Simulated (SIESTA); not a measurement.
# LaS: 7 runs along one coordinate

System: LaS (Fm-3m, 2 atoms in the cell).
Method: Kohn-Sham DFT of a periodic cell, PBE, PseudoDojo 0.4 standard NC, numerical atomic orbitals, no spin polarisation (SIESTA 5.4.2).

The 7 runs differ only in the geometry, by an even scaling of the cell at fixed fractional positions. The structure derives from an entry of the Crystallography Open Database.

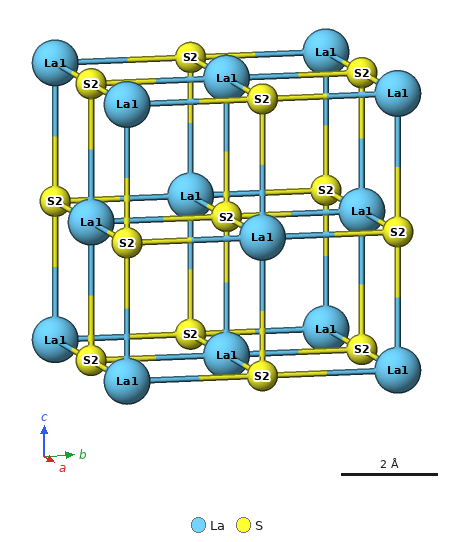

Figure 1. The structure of run 4 (ball-and-stick view of the cell 4 times as large as that of the calculation, set on its symmetry axes, seen slightly off an axis; atoms are numbered from 1 in the order of the input).

## Input of run 4
```
SystemName                      LaS
SystemLabel                     LaS
NumberOfSpecies                 2
NumberOfAtoms                   2
%block ChemicalSpeciesLabel
  1  57 La
  2  16 S
%endblock ChemicalSpeciesLabel

UseStructFile                   true

%block kgrid.MonkhorstPack
    8   0   0  0.0
    0   8   0  0.0
    0   0   8  0.0
%endblock kgrid.MonkhorstPack
XC.Functional                   GGA
XC.Authors                      PBE
PAO.BasisSize                   DZP
PAO.EnergyShift                 0.002 Ry
Mesh.Cutoff                     800 Ry
OccupationFunction              FD
ElectronicTemperature           0.05 eV
MaxSCFIterations                120
SCF.MustConverge                false
SCF.Mixer.Method                Pulay
SCF.Mixer.Weight                0.25
SCF.Mixer.History               8
SCF.DM.Tolerance                5.0e-05
SCF.H.Tolerance                 1.0e-03 eV
WriteForces                     true
Charge.Mulliken                 end
Charge.Hirshfeld                end
Charge.Voronoi                  end
SaveRho                         true
SaveElectrostaticPotential      true
%block PAO.Basis
  La 5
  n=5 0 1
    4.308
  n=6 0 2
    9.500 0.000
  n=5 1 1
    5.098
  n=6 1 1
    9.500
  n=5 2 2
    8.933 0.000
%endblock PAO.Basis
```

## File LaS.STRUCT_IN of run 4
```
   0.0000000000     2.9270000000     2.9270000000
   2.9270000000     0.0000000000     2.9270000000
   2.9270000000     2.9270000000     0.0000000000
2
1  57    0.0000000000     0.0000000000     0.0000000000
2  16    0.5000000000     0.5000000000     0.5000000000
```

Command:
```bash
siesta LaS.fdf > LaS.out 2>&1
```

Run 3 has the same physical settings and fractional positions; its lattice vectors (Å) are:
```
   0.000000    2.907355    2.907355
   2.907355    0.000000    2.907355
   2.907355    2.907355    0.000000
```

## Results, with one run withheld

| run | volume per atom (Å³) | free energy per atom, from the lowest run given (meV) | pressure (GPa) |
| --- | --- | --- | --- |
| 1 | 23.572 | 92.60 | 11.50 |
| 2 | 24.074 | 60.54 | 9.05 |
| 3 | 24.575 | ? | ? |
| 4 | 25.077 | 18.45 | 4.59 |
| 5 | 25.578 | 6.93 | 2.78 |
| 6 | 26.080 | 1.00 | 1.07 |
| 7 | 26.581 | 0.00 | −0.41 |

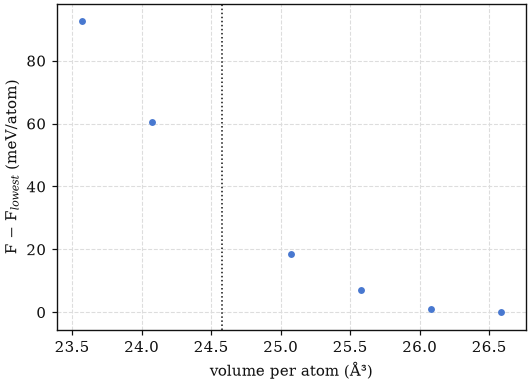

Figure 2. Free energy per atom of the runs given; the dotted line marks run 3.

What should run 3 give?

A cubic polynomial in V^(−2/3) (the Birch–Murnaghan form), fitted to the 6 runs given, misses them by at most 0.02 meV per atom. With x = V^(−2/3) − 0.11658 Å⁻², it reads F = 17.154 + 8964.8 x + 1.1662e+06 x² + 2.0846e+06 x³ (meV per atom). At run 3 it gives 36.10 meV per atom, and the run itself gives 35.94. The slope of the fit gives a pressure −dF/dV of 6.69 GPa there, and the run prints 6.68 GPa. The fit has its minimum at 26.432 Å³ per atom, where V d²F/dV² gives 78.1 GPa: the bulk modulus at this level, since symmetry fixes the shape and the positions.

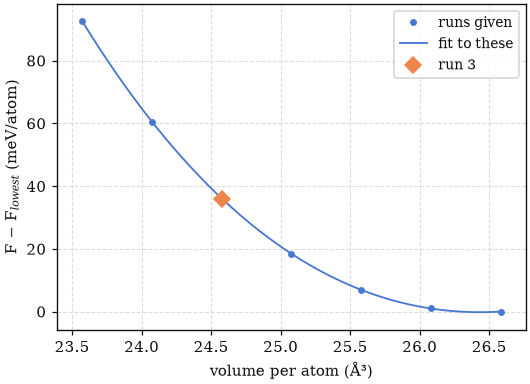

Figure 3. The fit and the withheld run.

## Some lines of the output (run 3)
```
[...]
outcell: Cell volume (Ang**3)        :     49.1501
stepf: Fermi-Dirac step function
siesta: Etot    =     -1258.649358
siesta: FreeEng =     -1258.658308
        iscf     Eharris(eV)        E_KS(eV)     FreeEng(eV)     dDmax    Ef(eV) dHmax(eV)
siesta: E_KS(eV) =            -1259.0362
siesta: E_KS - E_eggbox =     -1259.0362
siesta: Etot    =     -1259.036198
siesta: FreeEng =     -1259.045649
siesta:         Fermi =      -4.940143
siesta: Cell volume =         49.150081 Ang**3
    Orbital volume contribution        =           3.131439 eV
```

Notes: The cell holds an odd number of electrons but the run has no spin polarisation. With a small basis of atomic orbitals these values can differ much from converged plane-wave results.

Timing: 7 timed runs behind this (PBE single point; inputs of 2 atoms) needed 44 to 49 s of wall time each (median 46 s), on one thread of Arm Neoverse V2. Launch command of the longest: `siesta < LaS.fdf > LaS.out 2>&1`. The hosts were shared, so the times are rough.
